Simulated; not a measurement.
The coordinates of a crystal:

```yaml
crystal:
  lattice:
    - [3.31859, 0.00000, 0.00000]
    - [-1.65930, 2.87398, 0.00000]
    - [0.00000, 0.00000, 6.52862]
  atoms:
    - { symbol: Hg, position: [0.00000, 0.00000, 0.00000] }
    - { symbol: Hg, position: [0.66667, 0.33333, 0.33333] }
    - { symbol: Hg, position: [0.33333, 0.66667, 0.66667] }
```

### Work out the structure from the coordinates.

The element is mercury. The symmetry is that of R-3m (No. 166), on a rhombohedral (trigonal R) lattice. The cell holds three atoms. The Hg atoms are each bonded to six Hg at 2.90 Å. The bonds build a three-dimensional framework.

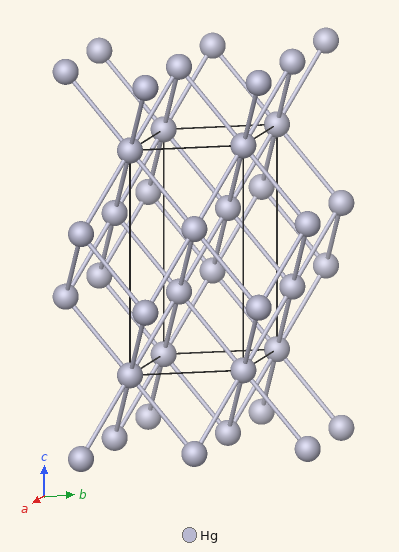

Ball-and-stick drawing of the structure, looking slightly off an axis. The conventional unit cell is drawn as a box. Atoms just outside the outline that bond to atoms inside are added. Colours: mercury light grey.

The model was built from a structure as deposited in the Crystallography Open Database. The cell was then strained or its atoms displaced on purpose. It was run through an electronic-structure code as a DFT input.

At this level of theory the cell isn't at rest (compressed, at 15 GPa), so its distances can differ from those at equilibrium, the more so the softer the solid.

Cost: the PBE single point behind this needed 9.2 s on one thread (processor not recorded). Command: `dft run input.yaml --threads 1 --pin off --max-ram 1331MiB --backend cpu --events-out ev --progress --plain --runs-dir out`. The program was a development build.
